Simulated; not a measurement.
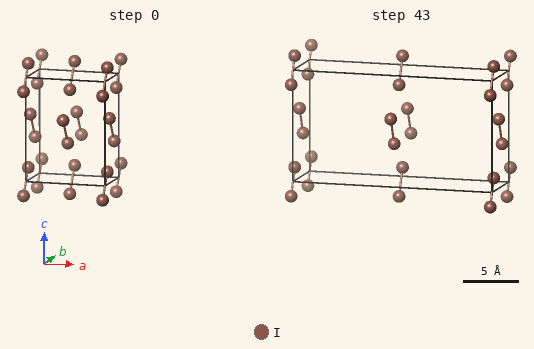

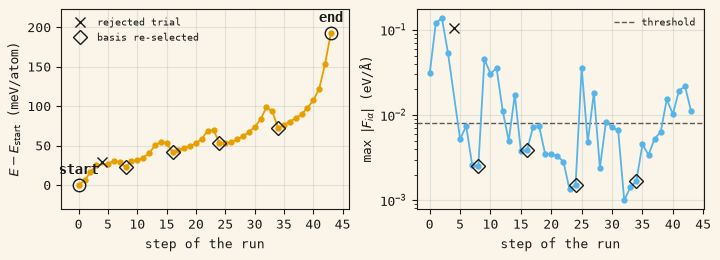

First and last geometry of a relaxation of crystalline I (set up in Cmce), with the history of the run. The picture is a ball-and-stick view of the conventional cell (2 times the calculation's cell), seen slightly off an axis. Lengths and directions refer to the drawn axes.

Case: relaxed at -1 GPa.

These are results of DFT PBEsol, scalar-relativistic, plane waves, PAW, not measurements. (plane-wave cutoff 420 eV; k-point mesh 8 × 8 × 4; occupations gaussian; smearing width 0.02 eV; target pressure -1 GPa; no spin polarisation; cell and atoms relaxed; force threshold 0.008 eV/Å; at most 50 steps)

**What do the curves and the structures tell?**

The run was cut off at its time limit before the relaxation converged, so the last structure is only a point on the way. Over 38 accepted moves (43 points after the start) the energy rises by 193 meV per atom. With the target pressure of -1 GPa, the enthalpy E + pV changes by −385 meV per atom. The largest force component goes from 0.031 to 0.011 eV/Å. The pressure goes from −0.28 to −0.85 GPa. The line search rejected the trial step at point 4 of the run, counted from 0. At 4 points the geometry stayed and the basis and grid were re-selected for the new cell (energy shift of 21.0 meV per atom at most each time). The largest moves relative to the cell, 0.38 Å, are those of I atoms. Cell: a 7.527 → 18.951 Å (+151.8 %), b 4.401 → 5.401 Å (+22.7 %), c 9.669 → 10.359 Å (+7.1 %). Volume +231.0 %. Near-neighbour distances that change, for instance: I–I 3.301 → 3.808 Å, I–I 2.821 → 2.733 Å. The space group stays Cmce (No. 64). Cost: 14 min on 1 thread of Intel(R) Xeon(R) 6975P-C (Granite Rapids) (shared host), peak memory 1.1 GiB.

Limits of the set-up: without a dispersion correction the spacing of layers or molecules that only dispersion holds together is unreliable.
